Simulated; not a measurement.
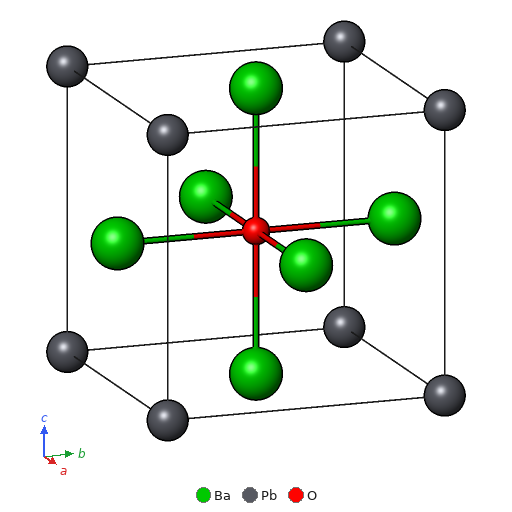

System: Ba₃PbO, space group Pm-3m (No. 221). The picture shows the conventional cell.

Structure:
```yaml
crystal:
  lattice:
    - [5.48970, 0.00000, 0.00000]
    - [0.00000, 5.48970, 0.00000]
    - [0.00000, 0.00000, 5.48970]
  atoms:
    - { symbol: Ba, position: [0.00000, 0.50000, 0.50000] }
    - { symbol: Ba, position: [0.50000, 0.00000, 0.50000] }
    - { symbol: Ba, position: [0.50000, 0.50000, 0.00000] }
    - { symbol: Pb, position: [0.00000, 0.00000, 0.00000] }
    - { symbol: O, position: [0.50000, 0.50000, 0.50000] }
```

Input of one of the runs behind the figure:
```
crystal:
  lattice:
    - [5.5440572642, 0.0, 0.0]
    - [0.0, 5.5440572642, 0.0]
    - [0.0, 0.0, 5.5440572642]
  atoms:
    - { symbol: Ba, position: [0.0, 0.5, 0.5] }
    - { symbol: Ba, position: [0.5, 0.0, 0.5] }
    - { symbol: Ba, position: [0.5, 0.5, 0.0] }
    - { symbol: Pb, position: [0.0, 0.0, 0.0] }
    - { symbol: O, position: [0.5, 0.5, 0.5] }
basis:
  ecutwfc: 500
kpoints:
  mp_grid: { grid: [8, 8, 8] }
hamiltonian:
  xc: r2scan
scf:
  occupations: { method: gaussian, width: 0.1 }
output:
  forces: true
  stress: true
  eigenvalues: true
```

Run as:
```bash
dft run input.yaml --threads 1 --pin off --max-ram 2560MiB --backend cpu --events-out ev --progress --plain --runs-dir out
```

Computed with an electronic-structure code: third-order Birch-Murnaghan fit to density functional energies at scaled volumes of the given relaxed cell, shape and atoms relaxed at each volume (as far as symmetry leaves them free); energies count from the fitted minimum; plane waves with PAW datasets, Γ-centred k mesh. Level: r2SCAN, no spin polarisation.

```tsv
setting	value
wave cutoff	500 eV
k mesh	8×8×8
occupations	Gaussian
smearing width	0.1 eV
```

Describe the result: the energy above the minimum against volume. The volume takes the values 31.103, 32.096, 33.088, 34.081, 35.074 Å³/atom.

A third-order Birch–Murnaghan fit gives V0 = 33.08 Å³/atom, B0 = 38.8 GPa and B′ = 4.4. The energy above the minimum is 16.0 meV/atom at volume 31.103 Å³/atom and 13.1 meV/atom at 35.074 Å³/atom; the lowest computed point is at volume 33.088 Å³/atom (0.0 meV/atom). The solid is metallic at every point.

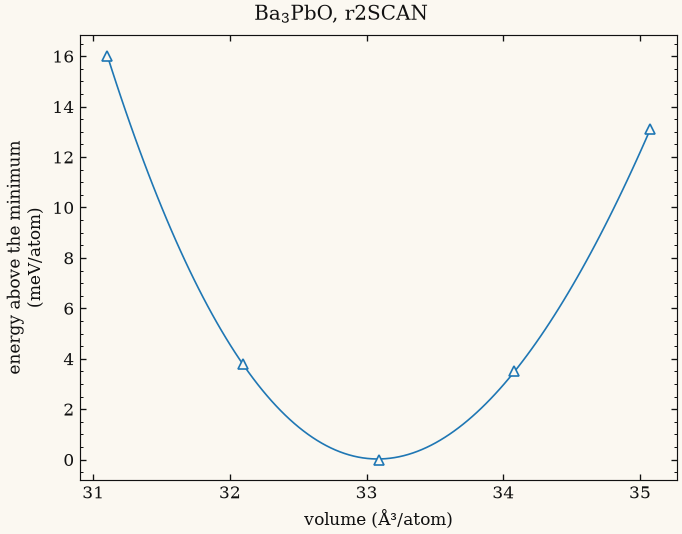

Wall time of the runs with 5 atoms in the input, where recorded: r2SCAN single point (4 runs), 21 to 35 s each; r2SCAN cell relaxation, 1.8 min. They ran on one thread of Arm Neoverse V2. This isn't a like-for-like benchmark. The hosts were shared, so the times are rough. The program was a development build.
